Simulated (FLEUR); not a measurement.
System: CuAu, space group R-3m (No. 166).

Structure:
```xyz
2
Lattice="1.4431 0.8331 4.2562 -1.4431 0.8331 4.2562 0.0000 -1.6663 4.2562" Properties=species:S:1:pos:R:3 pbc="T T T"
Au    0.0000    0.0000    0.0000
Cu    0.0000    0.0000    6.3843
```

How it was computed, with FLEUR MaX-R8.1 (later development tree): all-electron LAPW DFT, no spin polarisation; energies at scaled volumes of the given cell, shape and fractions fixed, counted from the fit's minimum, third-order Birch-Murnaghan fit. Level: PBEsol.

k mesh 11×11×11; occupations Fermi–Dirac; smearing width 0.05 eV; potentials all electron; program settings basis FLAPW, kmax 4.28 1/bohr.

Describe the result: the energy against volume. The volume takes the values 14.43, 14.74, 15.04, 15.35, 15.66, 15.97, 16.27 Å³/atom.

A third-order Birch–Murnaghan fit gives V0 = 14.51 Å³/atom, B0 = 167 GPa and B′ = 5.6. The energy rises from 0.22 meV/atom at volume 14.43 Å³/atom to 87.32 meV/atom at 16.27 Å³/atom.

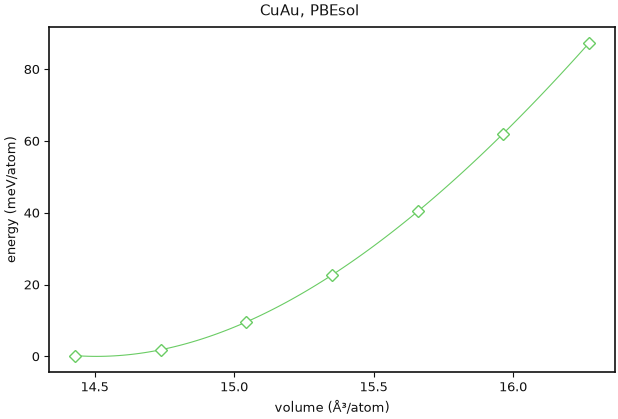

Limits of the calculation: spin-orbit coupling left out, heavy elements; the atomic fractions, and in a volume scan the shape, are frozen while scaling, which makes layered, chain and framework solids too stiff.
